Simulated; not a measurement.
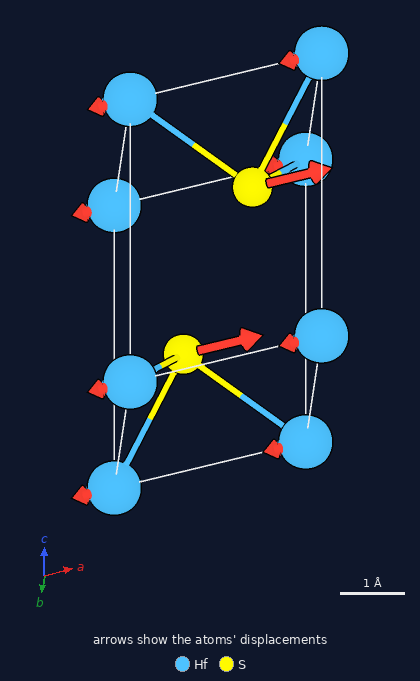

The lowest optical mode of crystalline HfS2 relaxed at 22 GPa, space group P-3m1 (No. 164), at the zone centre. Displacements are drawn as red arrows; their common scale and sign are arbitrary. A ball-and-stick model of the cell of the calculation, seen from a free direction.

All numbers below come from DFT PBE+D3(BJ), scalar-relativistic, plane waves, PAW. (plane-wave cutoff 420 eV; k-point mesh 12 × 12 × 8; occupations fermi dirac; smearing width 0.15 eV; target pressure 22 GPa; no spin polarisation)

The frequencies depend somewhat on the k-mesh and the smearing.

Q: Is the structure stable against all modes at this point?

A: Yes: this softest mode has a real frequency, and so have all others here. That speaks for this wave vector alone: the rest of the zone isn't judged here. This is the E_u mode (doubly degenerate; one member of the set is drawn) at 205 cm⁻¹, the lowest optical level, infrared-active by symmetry. The S sublattice moves against the Hf sublattice, along a; the kinetic energy is shared as S 74 %, Hf 26 %. In this calculation the crystal has no gap, so free carriers would screen its infrared response.

The PBE+D3(BJ) phonon run behind this took 72 s of wall time on one thread of AMD EPYC 9R45 (Zen 5), with a peak memory of 1.4 GiB. The command was `dft run input.yaml --threads 1 --pin off --max-ram 3072MiB --backend cpu --events-out ev --progress --plain --runs-dir out`. The host was shared, so the time is rough. The program was a development build.
